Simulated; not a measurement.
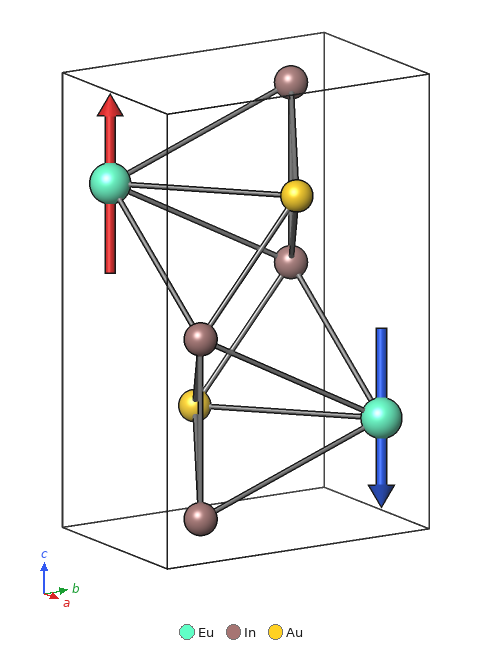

Crystal structure, ball-and-stick style, seen slightly off an axis. One cell (the run's own, in a reduced setting) is outlined, and atoms on its boundary appear in each equivalent place. Arrows are the site magnetic moments above 0.25 μB; longer means larger, and red and blue are up and down (without spin-orbit coupling the axis itself is arbitrary).

This is a metastable state, 2 meV/atom above the lowest found for EuIn2Au. Run with an electronic-structure code, DFT, PAW plane waves, PBE and these settings: a kinetic-energy cutoff of 420 eV, k-points about 0.30 Å⁻¹ apart, Fermi-Dirac smearing of 0.1 eV, collinear spins.

> What do the arrows say about the order?

Antiferromagnetic (within this cell). Site moments: 1 Eu +6.7 μB and 1 Eu −6.7 μB. The net spin moment of the whole cell is 0.0 μB.

Where the cell comes from: a structure as deposited in the Crystallography Open Database, scaled to 96.1 % of the listed volume. No relaxation was applied. It went into a calculation with the program.

At this level of theory the cell isn't at rest (compressed, at 5 GPa), so its distances can differ from those at equilibrium, the more so the softer the solid, and its magnetic state may change on relaxation.

Run time: the run behind this (8 atoms in its input) needed 3 min of wall time on one thread (processor not recorded). The program was a development build.
